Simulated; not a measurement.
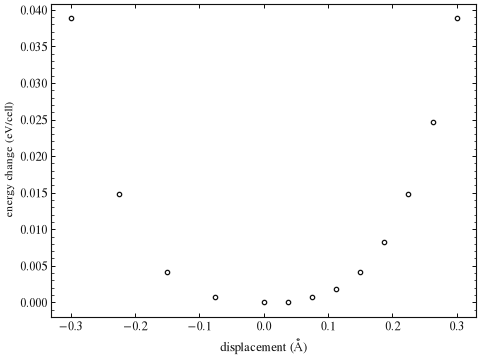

The plot gives the computed energy change against displacement.

Calculation: all atoms of one element of a crystal moved along a line, all else fixed, by plane-wave density functional theory with PAW datasets, free energies less that of the undisturbed cell, pressure positive in compression; scalar-relativistic. Level: LDA, no spin polarisation.

**For which of these solids was it computed?**
A. NbH, I4/mmm (No. 139), 10.2 Å³/atom, moved element H, direction [0.0, 0.0, 1.0]
B. Be₃N₂, P-3m1 (No. 164), 6.4 Å³/atom, moved element Be, direction [0.57735, 0.57735, 0.57735]
C. TePb, Fm-3m (No. 225), 33.6 Å³/atom, moved element Pb, direction [0.0, 1.0, 0.0]

C, TePb: energy change from 0.0000 eV/cell to 0.0389 eV/cell. The others give: Be₃N₂, energy change from 0.0000 eV/cell to 0.0791 eV/cell; NbH, energy change from 0.0000 eV/cell to 0.0437 eV/cell.

For Be₃N₂, limits of the calculation: odd k mesh can miss points on the zone edge; reference crystal is not relaxed.

For NbH, limits of the calculation: reference crystal is not relaxed.

For TePb, limits of the calculation: reference crystal is not relaxed.

Run times: 22 of the runs behind this (LDA single point; inputs of 2 to 5 atoms) took 2.3 to 12 s of wall time each (median 8.8 s), on one thread (processor not recorded). The program was a development build.
